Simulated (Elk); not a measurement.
# Co: single-point calculation

The run: single-point calculation of Co (P-1, 2 atoms in the cell). Method and program: DFT, PBE, all-electron APW+lo, Dirac cores, scalar-relativistic bands (Elk 11.2.3 (patched build)).

The structure derives from an entry of the Crystallography Open Database. The run did not end well. It belongs to a series of runs on one base structure; here: equal xy, yz and zx shear strains of +2 %.

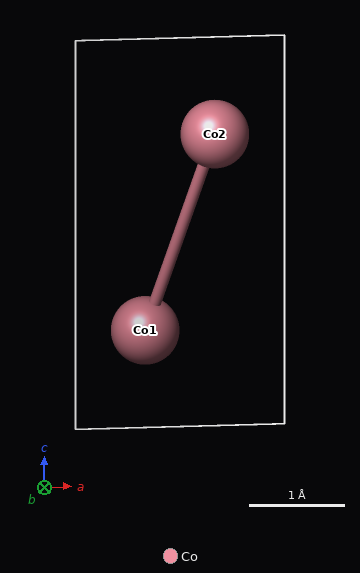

Fig. 1: The input geometry (ball-and-stick view of the cell of the calculation, along the b axis; atoms are numbered from 1 in the order of the input). Near neighbours in the crystal (not all of them lie inside the picture): Co has 12 Co at 2.48 to 2.55 Å.

The input (elk.in)
```
tasks
  0
  110
  115
  21

xctype
  20

rgkmax
  8.0

gmaxvr
  16.0

lmaxapw
  10

lmaxo
  7

lmaxi
  3

nrmtscf
  2.0

nempty
  8

epspot
  1e-06

epsengy
  1e-05

maxscl
  120

hmaxvr
  6.0

lradstp
  4

swidth
  0.002

reducebf
  0.5

spinpol
  .true.

tforce
  .true.

sppath
  './'

avec
  4.76022175086 0.04760221750 0.04760221750
  -2.33888614579 4.09867185522 0.01742362088
  0.07730869576 0.07730869576 7.73086957584

atoms
  1
  'Co.in'
  2
  0.333333333300 0.666666666700 0.250000000000   0.000 0.000 -0.500
  0.666666666700 0.333333333300 0.750000000000   0.000 0.000 -0.500

ngridk
  15 15 8

plot1d
  9 40
  0.0000000000 0.0000000000 0.0000000000
  0.0000000000 -0.5000000000 0.0000000000
  0.0000000000 -0.0000000000 0.5000000000
  0.0000000000 0.0000000000 0.0000000000
  -0.5000000000 -0.0000000000 0.0000000000
  -0.5000000000 0.5000000000 -0.5000000000
  0.0000000000 0.0000000000 0.0000000000
  -0.5000000000 -0.0000000000 -0.5000000000
  -0.5000000000 0.5000000000 -0.0000000000
```

Hardware: 1 thread of Arm Neoverse N1, 54 GiB of memory available, shared host.

Run as:
```bash
OMP_NUM_THREADS=1 elk
```

INFO.OUT (set-up, first and last loops)
```
┌─────────────────────────┐
│ Elk code version 11.2.3 │
└─────────────────────────┘

All units are atomic (Hartree, Bohr, etc.)

┌─────────────────────────────────────────────────┐
│ Ground-state run starting from atomic densities │
└─────────────────────────────────────────────────┘

Lattice vectors :
   4.760221751      0.4760221750E-01  0.4760221750E-01
  -2.338886146       4.098671855      0.1742362088E-01
  0.7730869576E-01  0.7730869576E-01   7.730869576

Reciprocal lattice vectors :
   1.312650154      0.7491447493     -0.2061794904E-01
 -0.1509338624E-01   1.524432011     -0.1509338624E-01
 -0.8048522368E-02 -0.8048522368E-02  0.8129007594

Unit cell volume      :    151.6644897
Brillouin zone volume :    1.635519389

Muffin-tin inner radius fraction :   0.1000000000E-01

Nuclei treated as point charges

Species : 1 (Co)
 parameters loaded from : Co.in
 name : cobalt
 nuclear charge    :   -27.00000000
 electronic charge :    27.00000000
 atomic mass :    107428.6517
 muffin-tin radius :    2.180000000
 number of radial points in muffin-tin :    997
 inner part over the whole radius :   0.9740448616E-02
 number on inner part of muffin-tin    :    713
 approximate nuclear radius :   0.7243775530E-04
 number of mesh points to nuclear radius :    365
 atomic positions (lattice), magnetic fields (Cartesian) :
  1 :   0.33333333  0.16666667  0.25000000    0.00000000  0.00000000 -0.50000000
  2 :  -0.33333333 -0.16666667 -0.25000000    0.00000000  0.00000000 -0.50000000

Total number of atoms per unit cell :    2
Total muffin-tin volume :    86.79367664
 ratio of muffin-tin to unit cell volume :   0.5722742142

Spin treatment :
 spin-polarised
 global magnetic field (Cartesian) :    0.000000000       0.000000000       0.000000000
 collinear magnetisation in z-direction

Number of Bravais lattice symmetries :    2
Number of crystal symmetries         :    2
Crystal has inversion symmetry
Real symmetric eigensolver will be used

k-point grid :     15    15     8
k-point offset :    0.000000000       0.000000000       0.000000000
k-point set is reduced with full crystal symmetry group
Total number of k-points :      901

Muffin-tin radius times maximum |G+k| :    8.000000000
 using average radius
Maximum |G+k| for APW functions       :    3.669724771
Maximum (1/2)|G+k|²                   :    6.733439946
Maximum |G| for potential and density :    16.00000000
Constant for pseudocharge density :    9
 order of it for each species :   16
 order of it for pair densities of each species (exact exchange by exxq0 0: 17) :   13
Radial integration step length :    4

G-vector grid sizes :     25    25    40
Number of G-vectors :    10463

Maximum angular momentum used for
 APW functions            :   10
 outer part of muffin-tin :    7
 inner part of muffin-tin :    3

Total nuclear charge    :   -54.00000000
Total core charge       :    24.00000000
Total valence charge    :    30.00000000
Total excess charge     :    0.000000000
Total electronic charge :    54.00000000

Effective Wigner radius, rₛ :   0.8752534802

Number of empty states         :     16
Total number of valence states :     64
Total number of core states    :     24

Third-order local-orbitals added for an l without core states : T
Total number of local-orbitals :     44

Exchange-correlation functional :     20     0     0
 Perdew-Burke-Ernzerhof, Phys. Rev. Lett. 77, 3865 (1996)
 gradient requirement :    1
 generalised gradient approximation (GGA)

Smearing type :    3
 Fermi-Dirac
Smearing width :   0.2000000000E-02
Effective electronic temperature (K) :    631.5500496

Mixing type :    3
 Broyden mixing, J. Phys. A: Math. Gen. 17, L317 (1984)

Kohn-Sham potential initialised from atomic data

┌──────────────────────────────┐
│ Self-consistent loop started │
└──────────────────────────────┘

┌─────────────────┐
│ Loop number : 1 │
└─────────────────┘

Energies :
 Fermi                       :     0.23457925281579
 sum of occupied eigenvalues :     -1611.0344894671
 electron kinetic            :      2824.2901347810
 core electron kinetic       :      2558.2230844918
 Coulomb                     :     -5492.5311728433
 Coulomb potential           :     -4280.9963292483
 nuclear-nuclear             :     -497.39515665064
 electron-nuclear            :     -5727.7275254916
 Hartree                     :      732.59150929889
 Madelung                    :     -3352.0330082192
 xc potential                :     -154.09072200066
 xc effective B-field        :    -0.17617418634622
 external B-field            :      0.0000000000000
 exchange                    :     -116.52543335308
 correlation                 :     -2.5469148114776
 electron entropic           :    -0.63324535340800E-03
 total energy                :     -2787.3140194723
 (external B-field energy excluded from total)

Density of states at Fermi energy :    47.43166591
 (states/Hartree/unit cell)

Estimated indirect band gap :   0.8337281617E-04
 from k-point 846 to k-point 145
Estimated direct band gap   :   0.8560071566E-03
 at k-point 884

Charges :
 core                        :    24.00000000
 valence                     :    30.00000000
 interstitial                :    2.796331522
 muffin-tins (core leakage)
  species : 1 (Co)
   atom 1                    :    25.60183424     (  0.1486616682E-02)
   atom 2                    :    25.60183424     (  0.1486616682E-02)
 total in muffin-tins        :    51.20366848
 total calculated charge     :    53.99687865
 total charge                :    54.00000000
 error                       :   0.3121345008E-02

Moments :
 interstitial                :  -0.1345236178
 muffin-tins
  species : 1 (Co)
   atom 1                    :    2.011150285
   atom 2                    :    2.011150285
 total in muffin-tins        :    4.022300570
 total moment                :    3.887776952

┌─────────────────┐
│ Loop number : 2 │
└─────────────────┘

Energies :
 Fermi                       :     0.23494450039502
 sum of occupied eigenvalues :     -1611.0337708452
 electron kinetic            :      2820.7306170641
 core electron kinetic       :      2556.2816490361
 Coulomb                     :     -5492.6687417101
 Coulomb potential           :     -4280.9239965447
 nuclear-nuclear             :     -497.39515665064
 electron-nuclear            :     -5728.0758958440
 Hartree                     :      732.80231078462
 Madelung                    :     -3352.2067434377
 xc potential                :     -150.69508428236
 xc effective B-field        :    -0.17581616702104
 external B-field            :      0.0000000000000
 exchange                    :     -116.53836658655
 correlation                 :     -2.5469155866481
 electron entropic           :    -0.63522057877769E-03
 total energy                :     -2791.0240420397
 (external B-field energy excluded from total)

Density of states at Fermi energy :    47.59411108
 (states/Hartree/unit cell)

Estimated indirect band gap :   0.5832544171E-04
 from k-point 829 to k-point 835
Estimated direct band gap   :   0.8553281440E-03
 at k-point 884

Charges :
 core                        :    24.00000000
 valence                     :    30.00000000
 interstitial                :    2.790407703
 muffin-tins (core leakage)
  species : 1 (Co)
   atom 1                    :    25.60479615     (  0.1484881762E-02)
   atom 2                    :    25.60479615     (  0.1484881762E-02)
 total in muffin-tins        :    51.20959230
 total calculated charge     :    53.99688232
 total charge                :    54.00000000
 error                       :   0.3117676674E-02

Moments :
 interstitial                :  -0.1345358645
 muffin-tins
  species : 1 (Co)
   atom 1                    :    2.009010657
   atom 2                    :    2.009010657
 total in muffin-tins        :    4.018021315
 total moment                :    3.883485450

RMS change in Kohn-Sham potential (target) :    3.753831485     (  0.1000000000E-05)
Absolute change in total energy (target)   :    3.710022567     (  0.1000000000E-04)

[... loops left out ...]

┌──────────────────┐
│ Loop number : 11 │
└──────────────────┘

Energies :
 Fermi                       :     0.32781935228808
 sum of occupied eigenvalues :     -1605.5838192718
 electron kinetic            :      2828.1431913321
 core electron kinetic       :      2558.2897204803
 Coulomb                     :     -5495.7029067046
 Coulomb potential           :     -4278.6066913146
 nuclear-nuclear             :     -497.39515665064
 electron-nuclear            :     -5736.5054689033
 Hartree                     :      738.19771884929
 Madelung                    :     -3356.3995610473
 xc potential                :     -154.99819784951
 xc effective B-field        :    -0.12341952144103
 external B-field            :      0.0000000000000
 exchange                    :     -116.84318726670
 correlation                 :     -2.5479363618697
 electron entropic           :    -0.64354917852903E-03
 total energy                :     -2786.9514825503
 (external B-field energy excluded from total)

Density of states at Fermi energy :    47.85569921
 (states/Hartree/unit cell)

Estimated indirect band gap :   0.3505172083E-04
 from k-point 327 to k-point 161
Estimated direct band gap   :   0.6193795533E-03
 at k-point 796

Charges :
 core                        :    24.00000000
 valence                     :    30.00000000
 interstitial                :    2.603095313
 muffin-tins (core leakage)
  species : 1 (Co)
   atom 1                    :    25.69845234     (  0.1442259996E-02)
   atom 2                    :    25.69845234     (  0.1442259996E-02)
 total in muffin-tins        :    51.39690469
 total calculated charge     :    53.99700156
 total charge                :    54.00000000
 error                       :   0.2998444875E-02

Moments :
 interstitial                :  -0.1208123771
 muffin-tins
  species : 1 (Co)
   atom 1                    :    1.687720485
   atom 2                    :    1.687720485
 total in muffin-tins        :    3.375440969
 total moment                :    3.254628592

RMS change in Kohn-Sham potential (target) :   0.1479928334E-02 (  0.1000000000E-05)
Absolute change in total energy (target)   :   0.3516726190E-01 (  0.1000000000E-04)

┌──────────────────┐
│ Loop number : 12 │
└──────────────────┘
```

File EVALCORE.OUT
```
Species :    1 (Co), atom :    1
 n =  1, l =  0, k =  1 :   -278.3846682
 n =  2, l =  0, k =  1 :   -32.43033058
 n =  2, l =  1, k =  1 :   -28.05343295
 n =  2, l =  1, k =  2 :   -27.50863356
 n =  3, l =  0, k =  1 :   -3.161120377

Species :    1 (Co), atom :    2
 n =  1, l =  0, k =  1 :   -278.3846682
 n =  2, l =  0, k =  1 :   -32.43033058
 n =  2, l =  1, k =  1 :   -28.05343295
 n =  2, l =  1, k =  2 :   -27.50863356
 n =  3, l =  0, k =  1 :   -3.161120377
```

File LINENGY.OUT
```
Species : 1 (Co), atom : 1
 APW functions :
  l = 0, energy derivative = 0 :   0.1500000000
  l = 1, energy derivative = 0 :   0.1500000000
  l = 2, energy derivative = 0 :   0.1500000000
  l = 3, energy derivative = 0 :   0.1500000000
  l = 4, energy derivative = 0 :   0.1500000000
  l = 5, energy derivative = 0 :   0.1500000000
  l = 6, energy derivative = 0 :   0.1500000000
  l = 7, energy derivative = 0 :   0.1500000000
  l = 8, energy derivative = 0 :   0.1500000000
  l = 9, energy derivative = 0 :   0.1500000000
  l = 10, energy derivative = 0 :   0.1500000000
 local-orbital functions :
  l.o. = 1, l = 0, energy derivative = 0 :   0.1500000000
  l.o. = 1, l = 0, energy derivative = 1 :   0.1500000000
  l.o. = 2, l = 1, energy derivative = 0 :   0.1500000000
  l.o. = 2, l = 1, energy derivative = 1 :   0.1500000000
  l.o. = 3, l = 2, energy derivative = 0 :   0.1500000000
  l.o. = 3, l = 2, energy derivative = 1 :   0.1500000000
  l.o. = 4, l = 1, energy derivative = 0 :   0.1500000000
  l.o. = 4, l = 1, energy derivative = 0 :   -1.811496856
  l.o. = 5, l = 2, energy derivative = 0 :   0.1500000000
  l.o. = 5, l = 2, energy derivative = 0 :   0.3141088415
  l.o. = 6, l = 2, energy derivative = 0 :   0.1500000000
  l.o. = 6, l = 2, energy derivative = 1 :   0.1500000000
  l.o. = 6, l = 2, energy derivative = 2 :   0.1500000000

Species : 1 (Co), atom : 2
 APW functions :
  l = 0, energy derivative = 0 :   0.1500000000
  l = 1, energy derivative = 0 :   0.1500000000
  l = 2, energy derivative = 0 :   0.1500000000
  l = 3, energy derivative = 0 :   0.1500000000
  l = 4, energy derivative = 0 :   0.1500000000
  l = 5, energy derivative = 0 :   0.1500000000
  l = 6, energy derivative = 0 :   0.1500000000
  l = 7, energy derivative = 0 :   0.1500000000
  l = 8, energy derivative = 0 :   0.1500000000
  l = 9, energy derivative = 0 :   0.1500000000
  l = 10, energy derivative = 0 :   0.1500000000
 local-orbital functions :
  l.o. = 1, l = 0, energy derivative = 0 :   0.1500000000
  l.o. = 1, l = 0, energy derivative = 1 :   0.1500000000
  l.o. = 2, l = 1, energy derivative = 0 :   0.1500000000
  l.o. = 2, l = 1, energy derivative = 1 :   0.1500000000
  l.o. = 3, l = 2, energy derivative = 0 :   0.1500000000
  l.o. = 3, l = 2, energy derivative = 1 :   0.1500000000
  l.o. = 4, l = 1, energy derivative = 0 :   0.1500000000
  l.o. = 4, l = 1, energy derivative = 0 :   -1.811496856
  l.o. = 5, l = 2, energy derivative = 0 :   0.1500000000
  l.o. = 5, l = 2, energy derivative = 0 :   0.3141088415
  l.o. = 6, l = 2, energy derivative = 0 :   0.1500000000
  l.o. = 6, l = 2, energy derivative = 1 :   0.1500000000
  l.o. = 6, l = 2, energy derivative = 2 :   0.1500000000
```

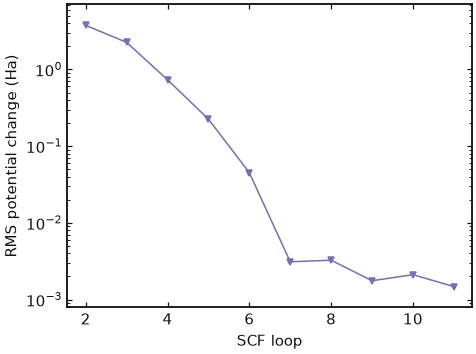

Fig. 2: Convergence of the self-consistent field: RMS potential change against the SCF loop. The run ended after 11 loops.

What the run reported

```csv
quantity,value
outcome,stopped at the time limit
space group (tolerance 0.01 Å),P-1 (2)
wall time,23 min
peak memory,0.21 GiB
```

Diagnosis

The run was cut off by its time limit, so the output is incomplete.
